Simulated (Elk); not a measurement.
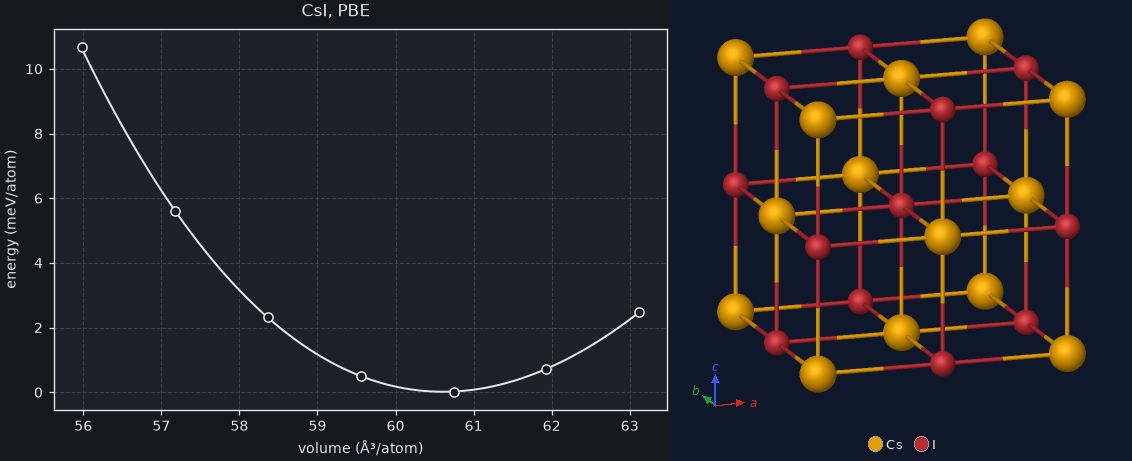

The figure shows the energy against volume for CsI, space group Fm-3m (No. 225). The conventional cell is drawn beside the plot.

Starting cell:
```yaml
crystal:
  lattice:
    - [0.00000, 3.90508, 3.90508]
    - [3.90508, 0.00000, 3.90508]
    - [3.90508, 3.90508, 0.00000]
  atoms:
    - { symbol: Cs, position: [0.00000, 0.00000, 0.00000] }
    - { symbol: I, position: [0.50000, 0.50000, 0.50000] }
```

How it was computed, with Elk 11.2.3 (patched build): all-electron LAPW DFT, no spin polarisation; energies at scaled volumes of the given cell, shape and fractions fixed, counted from the fit's minimum, third-order Birch-Murnaghan fit. Level: PBE.

- k mesh: 6×6×6
- occupations: Fermi–Dirac
- smearing width: 0.05 eV
- potentials: APW+lo converged
- program settings: rgkmax 10

This calculation gives: equilibrium volume 60.61 Å³/atom and bulk modulus 8.2 GPa.

Now I is replaced by Br on all its sites, which gives CsBr in the same structure. How do these quantities change?

The equilibrium volume falls from 60.61 to 50.46 Å³/atom (−17 %) and the bulk modulus rises from 8.2 to 10.4 GPa (+27 %).

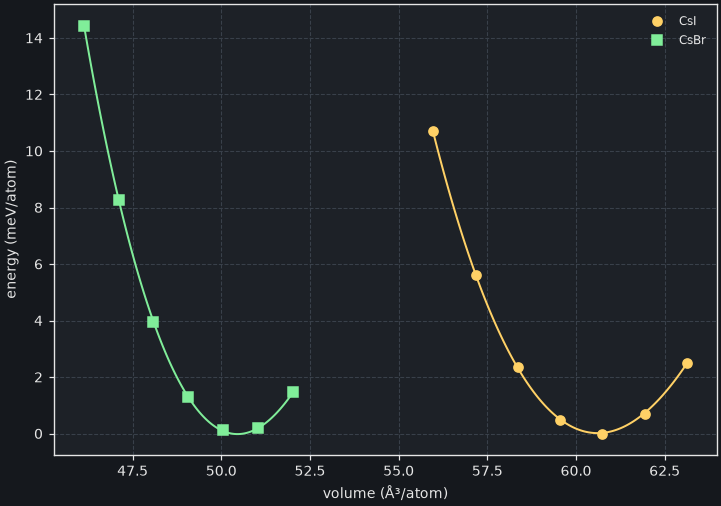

The two results together.

V0 and the bulk modulus come from third-order Birch–Murnaghan fits.

Of two timed runs behind this (PBE single point; inputs of 2 atoms), the shorter needed 4.9 min of wall time and the longer 5.9 min, on 4 threads of Arm Neoverse V1. Launch command: `OMP_NUM_THREADS=4 elk`. The hosts were shared with other jobs.
